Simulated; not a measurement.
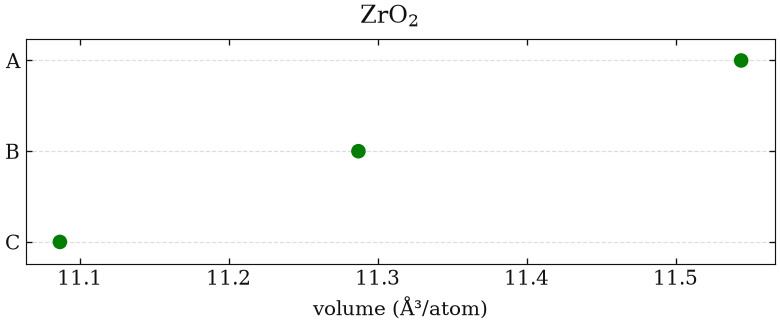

The plot gives the computed volume by functional for ZrO₂, space group P4_2/nmc (No. 137). The labels are replaced by letters. In alphabetical order the cases are: PBE; PBE+D3(BJ); PBEsol.

Starting cell:
```cif
data_structure
_symmetry_space_group_name_H-M 'P 1'
_symmetry_Int_Tables_number 1
_cell_length_a 3.5961
_cell_length_b 3.5961
_cell_length_c 5.1770
_cell_angle_alpha 90.000
_cell_angle_beta 90.000
_cell_angle_gamma 90.000
_cell_volume 66.95
loop_
_atom_site_label
_atom_site_type_symbol
_atom_site_fract_x
_atom_site_fract_y
_atom_site_fract_z
_atom_site_occupancy
Zr1 Zr 0.00000 0.00000 0.00000 1
Zr2 Zr 0.50000 0.50000 0.50000 1
O1 O 0.00000 0.50000 0.20300 1
O2 O 0.00000 0.50000 0.70300 1
O3 O 0.50000 0.00000 0.29700 1
O4 O 0.50000 0.00000 0.79700 1
```

Calculation: volume and cell lengths of one structure relaxed by several density functionals; plane waves with PAW datasets, Γ-centred k mesh. All runs: no spin polarisation.

- occupations: Gaussian
- smearing width: 0.02 eV

The space group named is that of the starting cell.

Which letter stands for which functional?

Answer. A: PBE (11.5 Å³/atom); B: PBE+D3(BJ) (11.3 Å³/atom); C: PBEsol (11.1 Å³/atom).

Wall time of the runs with 6 atoms in the input, where recorded: PBE+D3(BJ) cell relaxation, 15 s on 2 threads; PBEsol cell relaxation, 17 s on 2 threads; PBE cell relaxation, 34 s on one thread. They ran on Arm Neoverse V2. Each time covers all that its run computed. The hosts were shared, and the program was a development build.
